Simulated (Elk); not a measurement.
**Optical-spectrum calculation, with input and output: CoO (part 2 of 2)**

Continued. System: CoO (2 atoms in the cell). Method: DFT, PBE, all-electron APW+lo, Dirac cores, scalar-relativistic bands with second-variational spin-orbit coupling (Elk 11.2.3 (patched build)); R·Gmax 8, 13×13×13 k-mesh. The structure derives from an entry of the Crystallography Open Database. It belongs to a series of runs on one base structure; here: absorption at the Co L2,3 edge.

Geometry of the input (Å; fractional positions):
```
0.0000  2.1315  2.1315
2.1315  0.0000  2.1315
2.1315  2.1315  0.0000
Co 0.0000  0.0000  0.0000
O  0.5000  0.5000  0.5000
```

INFO.OUT, continued
```
Total number of atoms per unit cell :    2
Total muffin-tin volume :    55.87110163
 ratio of muffin-tin to unit cell volume :   0.4274690016

Spin treatment :
 spin-polarised
 spin-orbit coupling
 global magnetic field (Cartesian) :    0.000000000       0.000000000       0.000000000
 collinear magnetisation in z-direction

Number of Bravais lattice symmetries :   48
Number of crystal symmetries         :    8
Crystal has inversion symmetry
Real symmetric eigensolver will be used

k-point grid :     13    13    13
k-point offset :    0.000000000       0.000000000       0.000000000
k-point set is reduced with full crystal symmetry group
Total number of k-points :      301

Muffin-tin radius times maximum |G+k| :    8.000000000
 using average radius
Maximum |G+k| for APW functions       :    4.336043360
Maximum (1/2)|G+k|²                   :    9.400636012
Maximum |G| for potential and density :    16.00000000
Constant for pseudocharge density :    8
 order of it for each species :   15  15
 order of it for pair densities of each species (exact exchange by exxq0 0: 16) :   15   9
Radial integration step length :    4

G-vector grid sizes :     30    30    30
Number of G-vectors :     9185

Maximum angular momentum used for
 APW functions            :   10
 outer part of muffin-tin :    7
 inner part of muffin-tin :    3

Total nuclear charge    :   -35.00000000
Total core charge       :    8.000000000
Total valence charge    :    27.00000000
Total excess charge     :    0.000000000
Total electronic charge :    35.00000000

Effective Wigner radius, rₛ :   0.9624436645

Number of empty states         :     28
Total number of valence states :     84
Total number of core states    :      8

Third-order local-orbitals added for an l without core states : T
Total number of local-orbitals :     36

Exchange-correlation functional :     20     0     0
 Perdew-Burke-Ernzerhof, Phys. Rev. Lett. 77, 3865 (1996)
 gradient requirement :    1
 generalised gradient approximation (GGA)

Smearing type :    3
 Fermi-Dirac
Smearing width :   0.1000000000E-01
Effective electronic temperature (K) :    3157.750248

Mixing type :    3
 Broyden mixing, J. Phys. A: Math. Gen. 17, L317 (1984)

Kohn-Sham potential initialised from atomic data

┌──────────────────────────────┐
│ Self-consistent loop started │
└──────────────────────────────┘

┌─────────────────┐
│ Loop number : 1 │
└─────────────────┘

Energies :
 Fermi                       :     0.17808523407559
 sum of occupied eigenvalues :     -846.02531473630
 electron kinetic            :      1488.5929764823
 core electron kinetic       :      946.30990828883
 Coulomb                     :     -2889.2727705730
 Coulomb potential           :     -2242.0839308197
 nuclear-nuclear             :     -254.87896930060
 electron-nuclear            :     -3034.5780622833
 Hartree                     :      400.18426101091
 Madelung                    :     -1768.2308051631
 xc potential                :     -92.376110716943
 xc effective B-field        :    -0.16289096510037
 external B-field            :      0.0000000000000
 exchange                    :     -66.838734640884
 correlation                 :     -1.5307930167987
 electron entropic           :    -0.21509374262639E-01
 total energy                :     -1469.0708311226
 (external B-field energy excluded from total)

Charges :
 core                        :    8.000000000
 valence                     :    27.00000000
 interstitial                :    2.535126232
 muffin-tins (core leakage)
  species : 1 (Co)
   atom 1                    :    25.04253834     (  0.2034032652E-02)
  species : 2 (O)
   atom 1                    :    7.422335427     ( -0.1789175639E-06)
 total in muffin-tins        :    32.46487377
 total calculated charge     :    34.99741490
 total charge                :    35.00000000
 error                       :   0.2585096784E-02

Moments :
 interstitial                :   0.5827766786E-01
 muffin-tins
  species : 1 (Co)
   atom 1                    :    2.737858443
  species : 2 (O)
   atom 1                    :   0.1653005146
 total in muffin-tins        :    2.903158957
 total moment                :    2.961436625

┌─────────────────┐
│ Loop number : 2 │
└─────────────────┘

Energies :
 Fermi                       :     0.17861985485834
 sum of occupied eigenvalues :     -845.98754700392
 electron kinetic            :      1487.1770135889
 core electron kinetic       :      945.94690881944
 Coulomb                     :     -2889.2887964513
 Coulomb potential           :     -2242.0295362340
 nuclear-nuclear             :     -254.87896930060
 electron-nuclear            :     -3034.6636318471
 Hartree                     :      400.25380469641
 Madelung                    :     -1768.2740283343
 xc potential                :     -91.000490179346
 xc effective B-field        :    -0.16241887602985
 external B-field            :      0.0000000000000
 exchange                    :     -66.837253665234
 correlation                 :     -1.5309999734830
 electron entropic           :    -0.21512913971391E-01
 total energy                :     -1470.5015494151
 (external B-field energy excluded from total)

Charges :
 core                        :    8.000000000
 valence                     :    27.00000000
 interstitial                :    2.538744051
 muffin-tins (core leakage)
  species : 1 (Co)
   atom 1                    :    25.04999126     (  0.2032861036E-02)
  species : 2 (O)
   atom 1                    :    7.411264692     ( -0.1787704358E-06)
 total in muffin-tins        :    32.46125595
 total calculated charge     :    34.99741684
 total charge                :    35.00000000
 error                       :   0.2583163213E-02

Moments :
 interstitial                :   0.5846218850E-01
 muffin-tins
  species : 1 (Co)
   atom 1                    :    2.733106824
  species : 2 (O)
   atom 1                    :   0.1676090235
 total in muffin-tins        :    2.900715848
 total moment                :    2.959178036

RMS change in Kohn-Sham potential (target) :    2.766451452     (  0.1000000000E-05)
Absolute change in total energy (target)   :    1.430718292     (  0.1000000000E-04)

[... loops left out ...]

┌──────────────────┐
│ Loop number : 21 │
└──────────────────┘

Energies :
 Fermi                       :     0.29660112179136
 sum of occupied eigenvalues :     -840.93811682449
 electron kinetic            :      1488.1429737902
 core electron kinetic       :      946.23222632732
 Coulomb                     :     -2888.5725974027
 Coulomb potential           :     -2240.5720544384
 nuclear-nuclear             :     -254.87896930060
 electron-nuclear            :     -3034.6535743339
 Hartree                     :      400.95994623180
 Madelung                    :     -1768.2865701835
 xc potential                :     -88.375859423414
 xc effective B-field        :    -0.13318547391213
 external B-field            :      0.0000000000000
 exchange                    :     -66.696945996497
 correlation                 :     -1.5372452378670
 electron entropic           :    -0.20519955150874E-01
 total energy                :     -1468.6843348021
 (external B-field energy excluded from total)

Charges :
 core                        :    8.000000000
 valence                     :    27.00000000
 interstitial                :    2.656951276
 muffin-tins (core leakage)
  species : 1 (Co)
   atom 1                    :    25.27883381     (  0.2046694888E-02)
  species : 2 (O)
   atom 1                    :    7.064214913     ( -0.1755331791E-06)
 total in muffin-tins        :    32.34304872
 total calculated charge     :    34.99742551
 total charge                :    35.00000000
 error                       :   0.2574490493E-02

Moments :
 interstitial                :   0.5261051610E-01
 muffin-tins
  species : 1 (Co)
   atom 1                    :    2.392549525
  species : 2 (O)
   atom 1                    :   0.2388298638
 total in muffin-tins        :    2.631379388
 total moment                :    2.683989905

RMS change in Kohn-Sham potential (target) :   0.8660809712E-06 (  0.1000000000E-05)
Absolute change in total energy (target)   :   0.6086499980E-05 (  0.1000000000E-04)

Convergence targets achieved

┌──────────────────┐
│ Loop number : 22 │
└──────────────────┘

Energies :
 Fermi                       :     0.29660159796967
 sum of occupied eigenvalues :     -840.93811515332
 electron kinetic            :      1488.1429729433
 core electron kinetic       :      946.23222608223
 Coulomb                     :     -2888.5725956489
 Coulomb potential           :     -2240.5720555159
 nuclear-nuclear             :     -254.87896930060
 electron-nuclear            :     -3034.6535699268
 Hartree                     :      400.95994357842
 Madelung                    :     -1768.2865678910
 xc potential                :     -88.375855882753
 xc effective B-field        :    -0.13318544140824
 external B-field            :      0.0000000000000
 exchange                    :     -66.696945643091
 correlation                 :     -1.5372452638571
 electron entropic           :    -0.20520085891094E-01
 total energy                :     -1468.6843336984
 (external B-field energy excluded from total)

Charges :
 core                        :    8.000000000
 valence                     :    27.00000000
 interstitial                :    2.656951167
 muffin-tins (core leakage)
  species : 1 (Co)
   atom 1                    :    25.27883394     (  0.2046695010E-02)
  species : 2 (O)
   atom 1                    :    7.064214889     ( -0.1755336427E-06)
 total in muffin-tins        :    32.34304883
 total calculated charge     :    34.99742551
 total charge                :    35.00000000
 error                       :   0.2574490327E-02

Moments :
 interstitial                :   0.5260758321E-01
 muffin-tins
  species : 1 (Co)
   atom 1                    :    2.392552242
  species : 2 (O)
   atom 1                    :   0.2388373701
 total in muffin-tins        :    2.631389612
 total moment                :    2.683997195

┌──────────────────────────────┐
│ Self-consistent loop stopped │
└──────────────────────────────┘

Warning : the lowest level lies among the core levels :   -28.08418975      -3.206484678

Warning : core states of species 1 leak from the muffin-tin :   0.2046695010E-02

Wrote STATE.OUT
```

File EVALCORE.OUT
```
Species :    1 (Co), atom :    1
 n =  1, l =  0, k =  1 :   -278.4452031
 n =  2, l =  0, k =  1 :   -32.46202859
 n =  3, l =  0, k =  1 :   -3.206484678

Species :    2 (O), atom :    1
 n =  1, l =  0, k =  1 :   -18.33087205
```

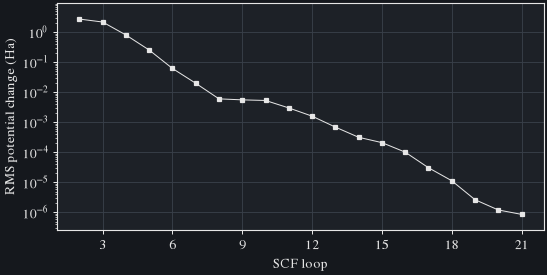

**Figure 1.** Convergence of the self-consistent field: RMS potential change against the SCF loop. The residual falls at every step.

Key numbers

```tsv
quantity	value
outcome	converged
space group (tolerance 0.01 Å)	Fm-3m (225)
total energy	−1468.684334 hartree
Fermi energy	0.296602 hartree
hardware	1 CPU thread, shared host
wall time	14 min
peak memory	0.26 GiB
```

The electronic state found may not be the lowest one. Warnings of the run: spin-orbit splittings by the second variation are low, by 9 per cent in xenon's p shell and 22 in radon's: local-orbitals by j (lorbdm 7 and 8, zora) mend levels alone; the lowest level lies among the core levels :   -28.08418975      -3.206484678 is it the species file's wish, or a core state in the basis a second time?; core states of species 1 leak from the muffin-tin.
